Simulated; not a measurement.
**Ge: 6 runs along one coordinate**

System: Ge (C2/c, 4 atoms in the cell).
Method: DFT PBEsol, scalar-relativistic, plane waves, PAW, no spin polarisation.

The 6 runs differ only in the geometry, by a shift of atoms along one path in a fixed cell. The shift s is measured from run 4: Ge2 moves along the Cartesian direction (1.00, 0.00, 0.00), and Ge1, Ge3 and Ge4 with it in fixed proportion. The structure derives from a Materials Project entry.

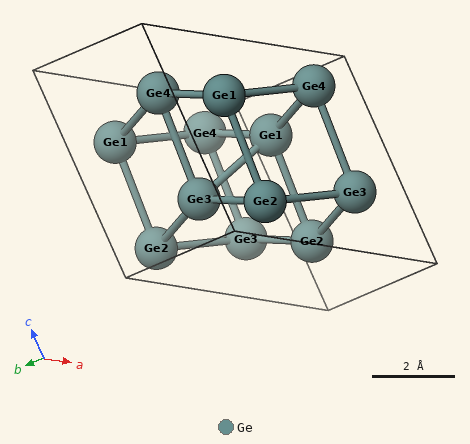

Figure 1. The structure of run 4 (ball-and-stick view of the cell 2 times as large as that of the calculation, set on its symmetry axes, seen at an oblique angle; atoms are numbered from 1 in the order of the input). An atom can appear more than once, as a periodic image.

**Input of run 4**
```yaml
crystal:
  lattice:
    - [-2.5637634424, 2.5621121165, 1.3967991573]
    - [-2.5637634424, -2.5621121165, -1.3967991573]
    - [2.5637634424, -2.5621121165, 4.1903974718]
  atoms:
    - { symbol: Ge, position: [0.5867013295, 0.7743782242, 0.3123231053] }
    - { symbol: Ge, position: [0.0379448811, 0.7256217758, 0.8123231053] }
    - { symbol: Ge, position: [0.4132986705, 0.2256217758, 0.6876768947] }
    - { symbol: Ge, position: [0.9620551189, 0.2743782242, 0.1876768947] }
basis:
  ecutwfc: 420
kpoints:
  mp_grid: { grid: [18, 18, 18] }
hamiltonian:
  xc: pbesol
scf:
  occupations: { method: gaussian, width: 0.15 }
output:
  forces: true
  stress: true
  eigenvalues: true
```

Command:
```bash
dft run input.yaml --threads 2 --pin off --max-ram 5120MiB --backend cpu --events-out ev --progress --plain --runs-dir out
```

Run 2 differs from it as follows:
```diff
-    - { symbol: Ge, position: [0.5867013295, 0.7743782242, 0.3123231053] }
-    - { symbol: Ge, position: [0.0379448811, 0.7256217758, 0.8123231053] }
-    - { symbol: Ge, position: [0.4132986705, 0.2256217758, 0.6876768947] }
-    - { symbol: Ge, position: [0.9620551189, 0.2743782242, 0.1876768947] }
+    - { symbol: Ge, position: [0.5428205259, 0.7304974206, 0.3123231053] }
+    - { symbol: Ge, position: [0.0818256847, 0.7695025794, 0.8123231053] }
+    - { symbol: Ge, position: [0.4571794741, 0.2695025794, 0.6876768947] }
+    - { symbol: Ge, position: [0.9181743153, 0.2304974206, 0.1876768947] }
```

**Results, with one run withheld**

| run | shift s of Ge2 (Å) | free energy per atom, from the lowest run given (meV) | pressure (GPa) | force along the path (eV/Å) |
| --- | --- | --- | --- | --- |
| 1 | −0.3250 | 23.13 | 0.45 | 0.971 |
| 2 | −0.2250 | ? | ? | ? |
| 3 | −0.0750 | 0.00 | 0.02 | −0.251 |
| 4 | 0.0000 | 8.18 | 0.17 | −0.619 |
| 5 | 0.0250 | 12.43 | 0.25 | −0.739 |
| 6 | 0.0500 | 17.41 | 0.34 | −0.856 |

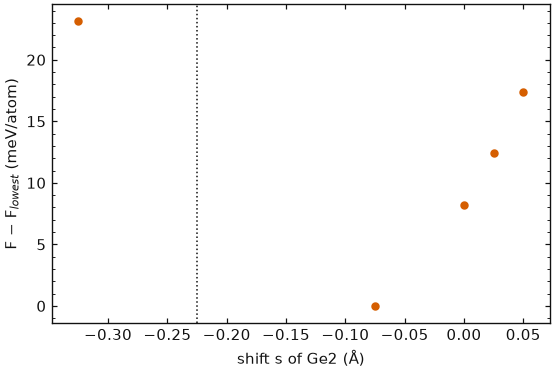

Figure 2. Free energy per atom of the runs given; the dotted line marks run 2.

Fit the runs given and predict run 2.

A cubic polynomial in the coordinate, fitted to the 5 runs given, misses them by at most 0.01 meV per atom. With x = s + 0.0650, it reads F = 0.69514 + 75.686 x + 611.15 x² − 45.49 x³ (meV per atom). At run 2 it gives 4.42 meV per atom, and the run itself gives 4.69. The slope of the fit gives a force −dF/ds of 0.494 eV/Å along the path (summed over the atoms that move), and the printed forces give 0.498 eV/Å. The fit has its minimum at s = −0.1265 Å.

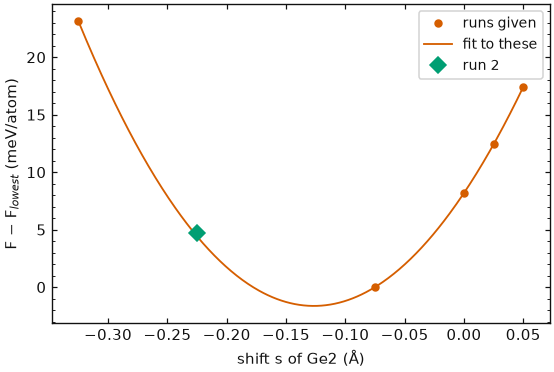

Figure 3. The fit and the withheld run.

**Output, shortened to warnings, some set-up lines, iterations and results (run 2)**
```
Basis set: ecut = 420 eV, 1445 PW (Γ), exchange–correlation on 54×54×80 points (8 copies of the dense FFT grid, shifted against one another)
Symmetry: 4 space group operations
k-points: 1550 of 5832
Initial density: superposition of atomic densities (neutral atoms: chi_scale 0, normalization atom), corrected by the library's trained network
[...]
SCF iter   1: F=—  HF=-17013.313134 eV  |F-HF|=—  |Δ(HF+E_count)|=         —  Δρ=2.23e-3  dr2=2.29e-3  ethr=1.77e-3  ⟨swp⟩=5.4  Hψ=193759  notcnv=0
SCF iter   2: F=—  HF=-17013.310403 eV  |F-HF|=—  |Δ(HF+E_count)|=   2.73e-3  Δρ=1.14e-3  dr2=7.05e-4  ethr=4.09e-6  ⟨swp⟩=2.0  Hψ=100273  notcnv=0
SCF iter   3: F=—  HF=-17013.310411 eV  |F-HF|=—  |Δ(HF+E_count)|=   7.75e-6  Δρ=6.10e-4  dr2=2.30e-4  ethr=1.26e-6  ⟨swp⟩=1.0  Hψ=50956  notcnv=0
SCF iter   4: F=—  HF=-17013.310398 eV  |F-HF|=—  |Δ(HF+E_count)|=   1.33e-5  Δρ=7.76e-5  dr2=3.82e-6  ethr=4.11e-7  ⟨swp⟩=2.0  Hψ=61638  notcnv=0
SCF iter   5: F=—  HF=-17013.310403 eV  |F-HF|=—  |Δ(HF+E_count)|=   5.76e-6  Δρ=1.25e-5  dr2=9.88e-8  ethr=6.83e-9  ⟨swp⟩=3.0  Hψ=95906  notcnv=0
SCF iter   6: F=-17013.310403 eV  HF=-17013.310403 eV  |F-HF|=1.14e-9  |Δ(HF+E_count)|=   1.33e-8  Δρ=3.13e-6  dr2=6.22e-9  ethr=1.76e-10  ⟨swp⟩=5.5  Hψ=198839  notcnv=0
SCF 1 converged in 6 iterations: F = -17013.310403 eV  dr2 = 6.22e-9
SCF converged after 6 iterations
Free energy (F): -17013.310403 eV
Harris-Foulkes:  -17013.310403 eV  (|F-HF|=1.14e-9)
Internal energy: -17013.292823 eV  (E = F + TS)
E sigma→0 (E₀):  -17013.301613 eV
Entropy (-TS):   -0.017580 eV (-4.395 meV/atom)
Fermi energy:    11.185766 eV
--- Per-component energies (eV) ---
  E_band       = -443.237608
  E_kinetic    = 444.993725
  E_local      = -8553.896756  (includes V_loc(G=0)·N_el)
  E_nonlocal   = 1672.568624
  E_hartree    = 3745.476475
  E_xc         = -301.243653
  E_vxc        = -260.452248  (∫ρ·V_xc dr)
  E_paw        = -7908.008256  (= ΣΔE_a)
  E_vpaw       = -1237.409424  (= ΣTr[D̂ρ^β])
  E_aug_tail   = 0.001177  (compensation charges beyond the density's cutoff)
  E_ewald      = -6116.855904
  E_core_change = 3.671745  (= ΣΔE_core)
  E_smearing   = -0.017580  (= −TS)
  E_closure    = -0.000000  (closes the sum)
  Σ components = -17013.310403   (vs F -17013.310403, Δ=0.00e0)
--- Forces (eV/Å), atoms counted from 1 ---
  atom   1  Ge    -0.12452336    -0.01526164     0.00381013
  atom   2  Ge     0.12452336    -0.01526164     0.00381013
  atom   3  Ge     0.12452336     0.01526164    -0.00381013
  atom   4  Ge    -0.12452336     0.01526164    -0.00381013
  max |Σ_I F_I| component: 2.78e-17 eV/Å
--- Stress (GPa, compression-positive) ---
        0.053975       0.000000      -0.000000
        0.000000      -0.153264      -0.062226
       -0.000000      -0.062226       0.405012
  P = ⅓ Tr σ = 0.1019 GPa (1.019 kbar)
```

Timing: 6 timed runs behind this (PBEsol single point; inputs of 4 atoms) needed 39 to 47 s of wall time each (median 43 s), on 2 threads of Intel Xeon 6975P-C (Granite Rapids). The hosts were shared, and the program was a development build.
